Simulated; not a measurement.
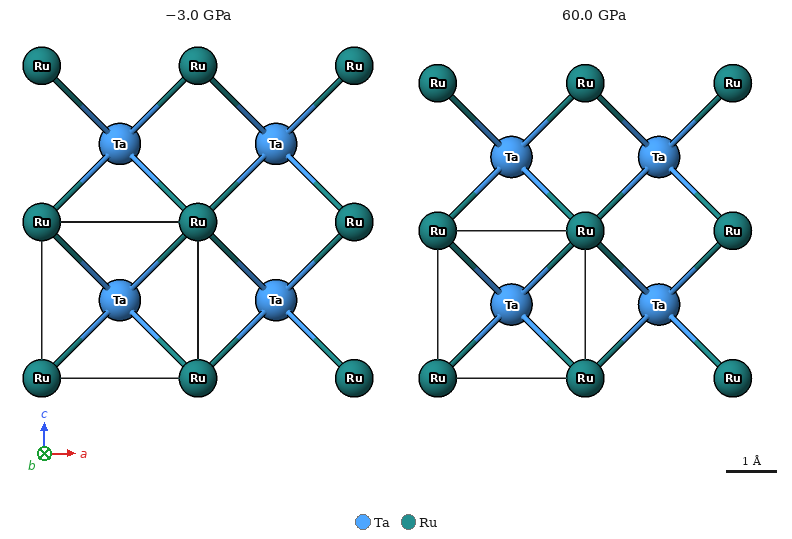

Solid TaRu (set up in Pm-3m), relaxed (cell and atoms) at several target pressures. The picture shows the first and the last member. A ball-and-stick model of the cell of the calculation, repeated 2 × 1 × 2 with one cell outlined, seen along the b axis.

Computed with an electronic-structure code: DFT r2SCAN, scalar-relativistic, plane waves, PAW. Set-up: plane-wave cutoff 500 eV; k-point mesh 14 × 14 × 14; occupations gaussian; smearing width 0.1 eV; no spin polarisation; cell and atoms relaxed; force threshold 0.008 eV/Å.

```tsv
pressure (GPa)	volume (Å³/atom)	a (Å)
−3.0	15.881	3.167
0.0	15.700	3.155
3.0	15.527	3.143
8.0	15.262	3.125
15.0	?	?
30.0	14.312	3.059
60.0	13.369	2.990
```

Q: One row is withheld. What does the calculation give there?

A: Murnaghan's form V = V₀(1 + B′P/B₀)^(−1/B′), with V₀ = 15.700 Å³ from the row at zero pressure, fits the other rows with B₀ = 269 GPa and B′ = 3.90 (largest miss 0.003 Å³). At 15.0 GPa it gives 15.700 × (1 + 3.90 × 15.0/269)^(−1/3.90) = 14.928 Å³ per atom. The calculation gives 14.926 Å³/atom (a = 3.102 Å). The estimate is 0.002 Å³/atom too high. From the first member to the last: Ta–Ta 3.167 → 2.990 Å, Ru–Ta 2.743 → 2.590 Å.

The whole series:

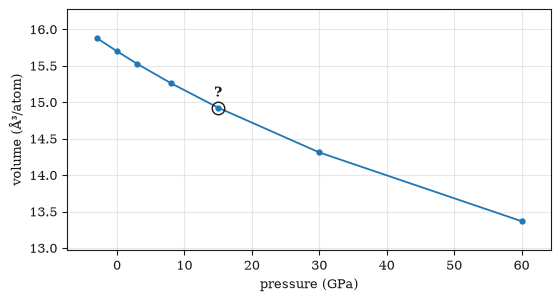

Whether another phase lies lower wasn't checked.

Cost: 7 of the runs behind this (inputs of 2 atoms) took 27 to 45 s of wall time each (median 28 s), on one thread of Arm Neoverse V2 or Intel Xeon Platinum 8259CL (Skylake/Cascade Lake). For example: r2SCAN cell relaxation, 45 s. Launch command: `dft run input.yaml --threads 1 --pin off --max-ram 2560MiB --backend cpu --events-out ev --progress --plain --runs-dir out`. The hosts were shared with other jobs. The program was a development build.
